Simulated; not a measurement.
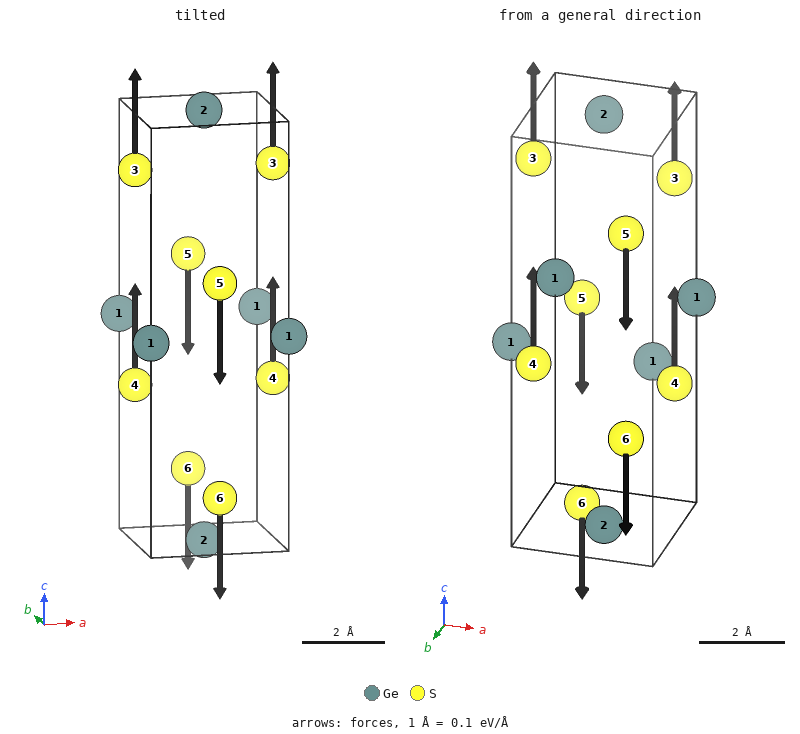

Spheres-only representation of a periodic structure, projected slightly off an axis and from a general direction. Atoms at the boundary of the simulation cell (the box) are drawn once for each face, edge or corner they touch. The arrows are the computed forces on the atoms.

System: GeS$_{2}$. Setup: unnamed code, DFT LDA, scalar-relativistic, plane waves, PAW; E_cut = 420 eV, an 8×8×4 k-point mesh, Gaussian smearing of 0.02 eV, no spin polarisation.

Are the forces small enough to call this converged?

Answer. No. The atoms still feel forces of up to about 0.22 eV/Å, far above a usual threshold of 0.01 to 0.03 eV/Å.

Where does the largest force act?

Answer. All S atoms, about 0.22 eV/Å.

The model was built from a structure listed in the Materials Project. Earlier steps of the study may have refined or changed the cell and positions. The program was used for an electronic-structure calculation on it.

Time and hardware: the LDA single point behind this (6 atoms in its input) took 2.3 min on one thread of Intel Xeon Platinum 8259CL (Skylake/Cascade Lake), with a peak memory of 0.67 GiB. The host was shared, and the program was a development build.
